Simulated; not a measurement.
Given this structure:

```xyz
8
Lattice="4.6956 0.0000 0.0000 0.0000 4.6956 0.0000 0.0000 0.0000 4.6956" Properties=species:S:1:pos:R:3 pbc="T T T"
Cd    0.0000    0.0000    0.0000
O     2.3478    0.0000    0.0000
Cd    0.0000    2.3478    2.3478
O     2.3478    2.3478    2.3478
Cd    2.3478    0.0000    2.3478
O     0.0000    0.0000    2.3478
Cd    2.3478    2.3478    0.0000
O     0.0000    2.3478    0.0000
```

What does this file describe?

Answer. The material is CdO. Space group Fm-3m (No. 225), lattice face-centred cubic. This arrangement goes by the name rock salt (NaCl type). Cell content 4 Cd, 4 O; Z = 4. The Cd atoms are each bonded to six O in an octahedral arrangement at 2.35 Å. O is linked to six Cd in an octahedral arrangement at 2.35 Å. The bonds build a three-dimensional framework.

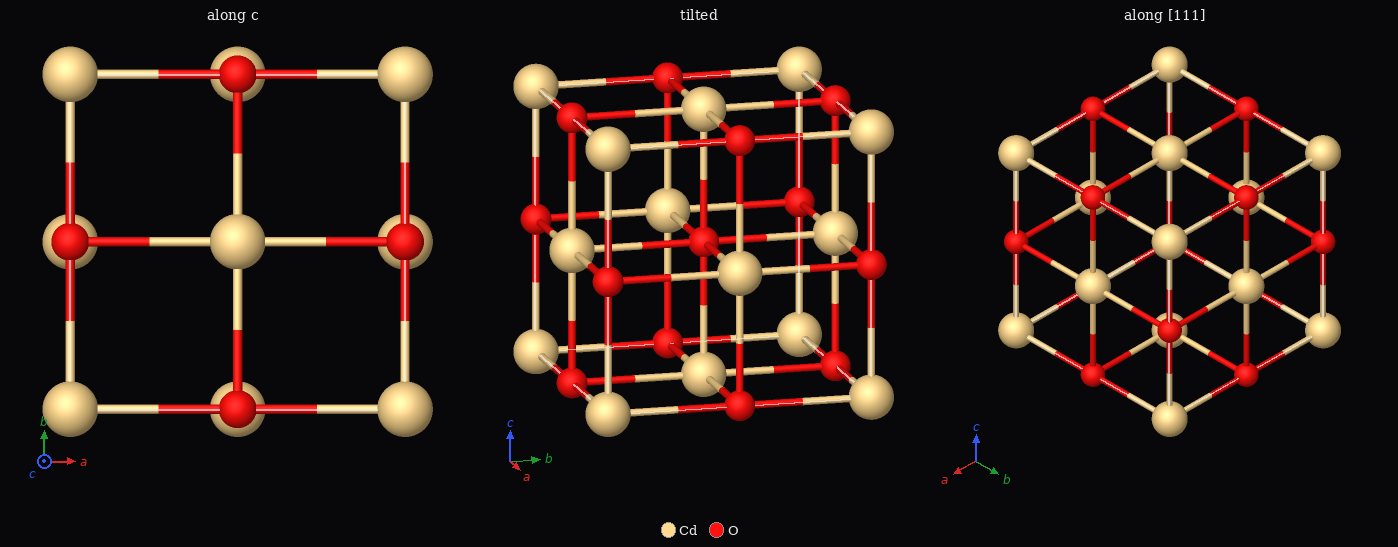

Ball-and-stick representation of a periodic structure, projected along the c axis, slightly off an axis and along [111]. The wireframe shows the conventional unit cell. Colours: cadmium orange, oxygen red.

The model was built from a structure as deposited in the Crystallography Open Database. Earlier steps of the study may have refined or changed the cell and positions. It went into a calculation with the program.

Cost: the run behind this (2 atoms in its input) took 1.3 s of wall time on 2 threads of Arm Neoverse V2. Launch command: `dft run input.yaml --threads 2 --pin off --max-ram 5120MiB --backend cpu --events-out ev --progress --plain --runs-dir out`. The host was shared, so the time is rough. The program was a development build.
